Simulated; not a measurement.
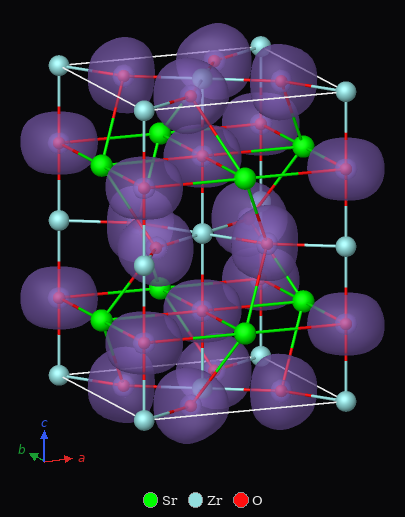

Figure 1: SrZrO$_{3}$. Isosurface of the ELF at 0.6 (purple), seen slightly off an axis. Core shells and regions of very low density are left out. Sticks mark near contacts.

Space group I4/mcm; a cell that goes back to a database of computed crystals (as listed there, or changed since), not necessarily the ambient phase.

These are results of DFT PBEsol, scalar-relativistic, plane waves, PAW, not measurements.

In a PAW calculation such maps are meaningful between the atoms, not at the nuclei.

The calculation's input:

```
crystal:
  lattice:
    - [0.0, -5.7364489406, 0.0]
    - [-5.7364489406, 0.0, 0.0]
    - [0.0, 0.0, -8.3236336016]
  atoms:
    - { symbol: Sr, position: [1.0, 0.5, 0.25] }
    - { symbol: Sr, position: [0.5, 0.0, 0.75] }
    - { symbol: Sr, position: [0.5, 1.0, 0.25] }
    - { symbol: Sr, position: [0.0, 0.5, 0.75] }
    - { symbol: Zr, position: [0.0, 0.0, 0.0] }
    - { symbol: Zr, position: [0.5, 0.5, 0.5] }
    - { symbol: Zr, position: [0.5, 0.5, 0.0] }
    - { symbol: Zr, position: [1.0, 1.0, 0.5] }
    - { symbol: O, position: [0.310651758, 0.810651758, 0.5] }
    - { symbol: O, position: [0.810651758, 0.310651758, 0.0] }
    - { symbol: O, position: [0.310651758, 0.189348242, 0.0] }
    - { symbol: O, position: [0.810651758, 0.689348242, 0.5] }
    - { symbol: O, position: [0.189348242, 0.310651758, 0.5] }
    - { symbol: O, position: [0.689348242, 0.810651758, 0.0] }
    - { symbol: O, position: [0.189348242, 0.689348242, 0.0] }
    - { symbol: O, position: [0.689348242, 0.189348242, 0.5] }
    - { symbol: O, position: [0.5, 0.5, 0.25] }
    - { symbol: O, position: [1.0, 1.0, 0.75] }
    - { symbol: O, position: [0.5, 0.5, 0.75] }
    - { symbol: O, position: [1.0, 1.0, 0.25] }
basis:
  ecutwfc: 420
  xc_grid: 2
kpoints:
  mp_grid: { grid: [2, 2, 2], shift: [0.5, 0.5, 0.5] }
hamiltonian:
  xc: pbesol
scf:
  occupations: { method: gaussian, width: 0.02 }
output:
  forces: true
  stress: true
  eigenvalues: true
  write_density: true
  write_potential: true
  elf: true
  volumetric_format: npy
```

Command:

```sh
dft run input.yaml --threads 8 --pin off --max-ram 14336MiB --backend cpu --events-out ev --progress --plain --runs-dir out
```

Below, planes, directions and counts refer to the conventional cell (a = 5.74 Å, b = 5.74 Å, c = 8.32 Å, α = 90.00°, β = 90.00°, γ = 90.00°).

Where are the electrons localised?

The ELF exceeds this value in twelve regions wrapped around O (the valence shell of each), counted in one cell of 20 atoms. Regions shared between cells count once.

Values along some short contacts:
Zr–O (2.08 Å): the ELF peaks at about 0.85 in the valence shell of O, 0.6 Å from its nucleus, and drops to about 0.20 between the two atoms; no shared electron pair shows on this line. Sr–O (2.59 Å): the ELF is about 0.10 at the midpoint; an ionic contact with no shared pair.

Run time: the PBEsol single point behind this (20 atoms in its input) took 0.93 s of wall time on 8 threads of AMD EPYC 9R45 (Zen 5), with a peak memory of 0.56 GiB. The host was shared with other jobs. The program was a development build.
